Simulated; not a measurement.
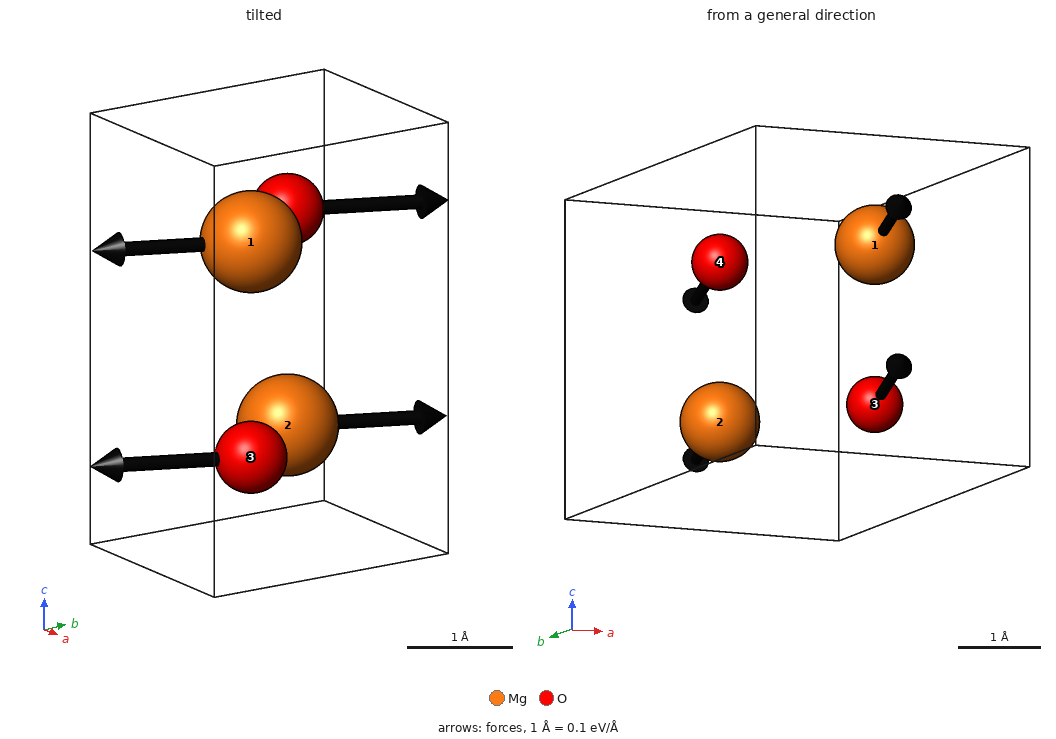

View slightly off an axis and from a general direction, drawn as a spheres-only model. The wireframe shows the simulation cell. The arrows are the computed forces on the atoms.

System: MgO. Level of theory and settings: DFT LDA, scalar-relativistic, plane waves, PAW, plane-wave cutoff 420 eV, a 6×6×6 grid in reciprocal space, Gaussian smearing of 0.05 eV, no spin polarisation.

### Is this geometry relaxed?

No. The atoms still feel forces of up to about 0.13 eV/Å, above a usual threshold of 0.01 to 0.03 eV/Å.

### How do the mean forces compare between the elements?

Mean magnitudes: about Mg 0.12 eV/Å, O 0.13 eV/Å.

The structure comes from a structure listed in the Materials Project. The cell was then strained or its atoms displaced on purpose. A calculation with the program used it as input.

Run time: the LDA single point behind this (4 atoms in its input) took 2.6 s of wall time on one thread of AMD EPYC (Zen 3), with a peak memory of 0.33 GiB. The host was shared, and the program was a development build.
